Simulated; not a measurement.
System: CaF₂, space group Pnma (No. 62).

Starting cell:
```xyz
12
Lattice="5.9047 0.0000 0.0000 0.0000 3.5654 0.0000 0.0000 0.0000 6.9530" Properties=species:S:1:pos:R:3 pbc="T T T"
Ca    1.4793    0.8913    6.2002
Ca    4.4254    2.6740    0.7528
Ca    4.4316    0.8913    4.2293
Ca    1.4730    2.6740    2.7237
F     2.8447    0.8913    1.1311
F     3.0599    2.6740    5.8219
F     5.7971    0.8913    2.3454
F     0.1076    2.6740    4.6076
F     3.7911    2.6740    2.9498
F     2.1136    0.8913    4.0032
F     0.8387    2.6740    0.5267
F     5.0659    0.8913    6.4263
```

Computed with an electronic-structure code: Born effective charges by linear response at the zone centre, in units of the proton charge, Cartesian axes of the given cell; DFT, PBEsol, plane waves, PAW. Level: PBEsol, no spin polarisation.

periodic directions 3; potentials PAW; wave cutoff 420 eV; k mesh 4×6×4.

What does the calculation give for the mean Born effective charge of each atom? The cases: Ca 1; Ca 2; Ca 3; Ca 4; F 1; F 2; F 3; F 4; F 5; F 6; F 7; F 8.

Ca 1, Ca 2, Ca 3 and Ca 4 share the largest size, 2.41 e, and the charges add up to 0.00 e. The diagonal components of each atom differ by at most 0.12 e. The Born charge xx, in e, is 2.396 for Ca 1, 2.396 for Ca 2, 2.396 for Ca 3, 2.396 for Ca 4, −1.223 for F 1, −1.223 for F 2, −1.223 for F 3, −1.223 for F 4, −1.173 for F 5, −1.173 for F 6, −1.173 for F 7 and −1.173 for F 8. The Born charge zz, in e, is 2.424 for Ca 1, 2.424 for Ca 2, 2.424 for Ca 3, 2.424 for Ca 4, −1.141 for F 1, −1.141 for F 2, −1.141 for F 3, −1.141 for F 4, −1.283 for F 5, −1.283 for F 6, −1.283 for F 7 and −1.283 for F 8.

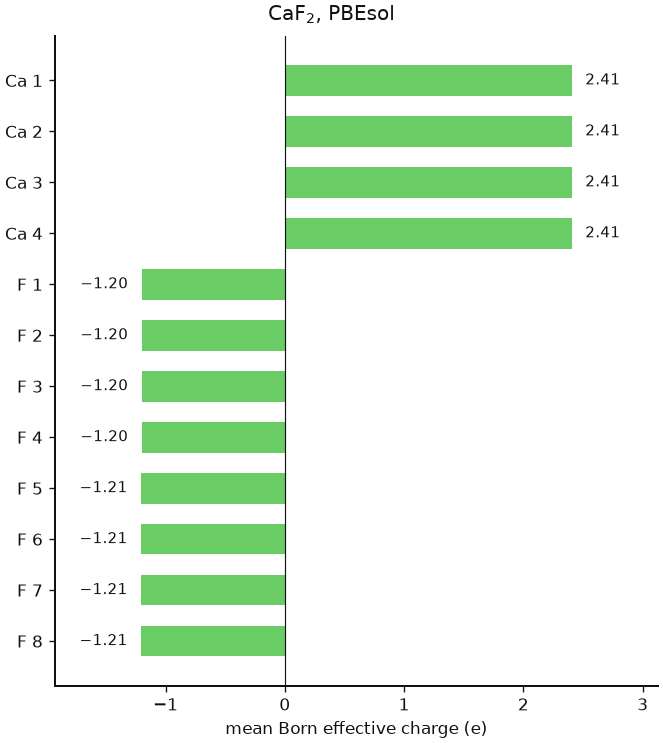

Limits of the calculation: empty bands loosely converged; reference bands not vouched for.

The PBEsol phonon run behind this took 30 s of wall time on one NVIDIA H100 GPU, with 2 threads of AMD EPYC 7R13 (Zen 3). The host was shared, so the time is rough. The program was a development build.
